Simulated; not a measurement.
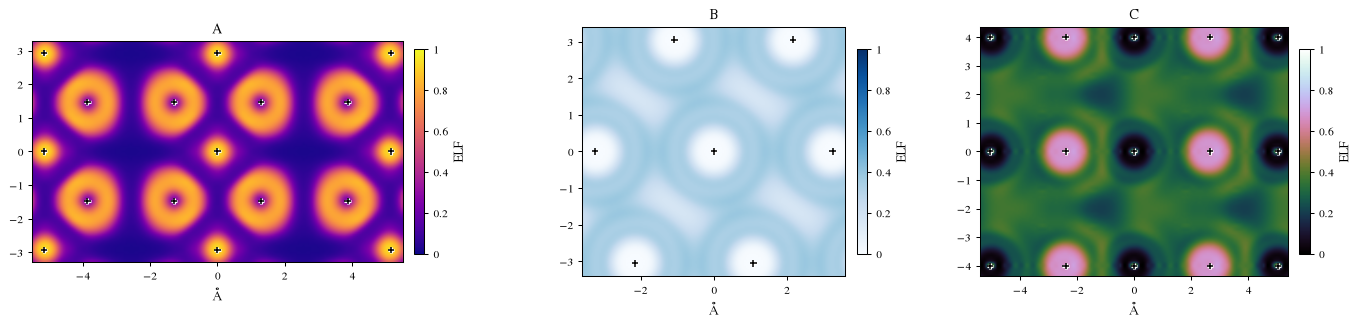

The electron localisation function of 3 systems, each on a plane through atoms (crosses mark nuclei in the plane).

Method: DFT PBEsol, scalar-relativistic, plane waves, PAW.

System 1: Sn, the (100) plane of the calculation cell. Space group Im-3m; a structure from a database of computed crystals, not necessarily the ambient phase.

```cif
data_structure
_symmetry_space_group_name_H-M 'P 1'
_symmetry_Int_Tables_number 1
_cell_length_a 6.4862
_cell_length_b 6.4862
_cell_length_c 6.4862
_cell_angle_alpha 109.471
_cell_angle_beta 109.471
_cell_angle_gamma 109.471
_cell_volume 210.06
loop_
_atom_site_label
_atom_site_type_symbol
_atom_site_fract_x
_atom_site_fract_y
_atom_site_fract_z
_atom_site_occupancy
Sn1 Sn 0.50000 0.50000 0.00000 1
Sn2 Sn 0.00000 0.50000 0.00000 1
Sn3 Sn 0.50000 0.00000 0.00000 1
Sn4 Sn 0.00000 0.00000 0.00000 1
Sn5 Sn 0.50000 0.50000 0.50000 1
Sn6 Sn 0.00000 0.50000 0.50000 1
Sn7 Sn 0.50000 0.00000 0.50000 1
Sn8 Sn 0.00000 0.00000 0.50000 1
```

System 2: CuO, the (11̄0) plane of the conventional cell. Space group Cccm; a structure from a database of computed crystals, not necessarily the ambient phase; computed pressure about −6 GPa in this cell; computed without spin polarisation.

```xyz
8
Lattice="3.9819 0.0000 0.0000 0.0000 4.3071 0.0000 0.0000 0.0000 5.1559" Properties=species:S:1:pos:R:3 pbc="T T T"
Cu    0.9955    1.0768    2.5780
Cu    2.9865    3.2303    2.5780
Cu    0.9955    3.2303    0.0000
Cu    2.9865    1.0768    0.0000
O     0.0000    2.1536    3.8669
O     1.9910    0.0000    3.8669
O     0.0000    2.1536    1.2890
O     1.9910    0.0000    1.2890
```

System 3: Ga$_{3}$Pt$_{2}$, the (11̄0) plane of the conventional cell. Space group P-3m1; computed pressure about 30 GPa in this cell; computed without spin polarisation.

**Which map belongs to which system?**

Panel A is system 2, CuO: the plane holds Cu and O. Cu–O (1.95 Å): the ELF peaks at about 0.85 in the valence shell of O, 0.6 Å from its nucleus, and is about 0.20 at the midpoint; no shared electron pair shows on this line. Panel B is system 1, Sn: the plane holds Sn. Sn–Sn (3.24 Å): the ELF is about 0.35 at the midpoint. Panel C is system 3, Ga$_{3}$Pt$_{2}$: the plane holds Ga and Pt. Ga–Pt (2.40 Å): the ELF is about 0.40 at the midpoint.

Timing: 3 timed runs behind this (inputs of 4 to 8 atoms) took 17 s to 2.1 min of wall time each, on one thread of Arm Neoverse V1 or Arm Neoverse V2. Launch command: `dft run input.yaml --threads 1 --pin off --max-ram 2560MiB --backend cpu --events-out ev --progress --plain --runs-dir out`. The hosts were shared, so the times are rough. The program was a development build.
